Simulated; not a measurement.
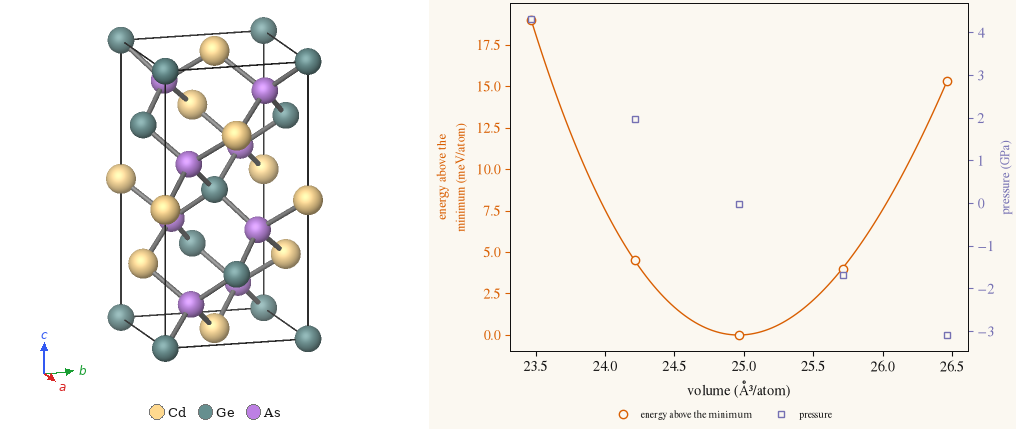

Plotted: energy above the minimum and pressure against volume for CdGeAs₂, space group I-42d (No. 122). The conventional cell is drawn beside the plot.

Cell as given: a = 7.044 Å, b = 7.044 Å, c = 7.044 Å, α = 130.08°, β = 130.08°, γ = 73.28°; 8 atoms.

Method: third-order Birch-Murnaghan fit to density functional energies at scaled volumes of the given relaxed cell, shape and atoms relaxed at each volume (as far as symmetry leaves them free); energies count from the fitted minimum; plane waves with PAW datasets, Γ-centred k mesh. Level: PBEsol, no spin polarisation.

- wave cutoff: 420 eV
- k mesh: 8×8×8
- occupations: Gaussian
- smearing width: 0.01 eV

Give the fitted equation-of-state parameters.

A third-order Birch–Murnaghan fit gives V0 = 24.96 Å³/atom, B0 = 60.6 GPa and B′ = 4.7.

What does the pressure do across the range?

It falls from 4.31 GPa at volume 23.467 Å³/atom to −3.09 GPa at 26.463 Å³/atom, and changes sign near 24.96 Å³/atom.

Note: a crossing between the sampled k points may be missed; the gap is small or closes, and spin-orbit coupling could change it.

Wall times with 8 atoms in the input, where recorded: PBEsol fixed-volume relaxation (4 runs), 1.8 to 2 min each; PBEsol cell relaxation, 2.7 min. They ran on 2 threads of Arm Neoverse V2. This isn't a like-for-like benchmark. The hosts were shared, and the program was a development build.
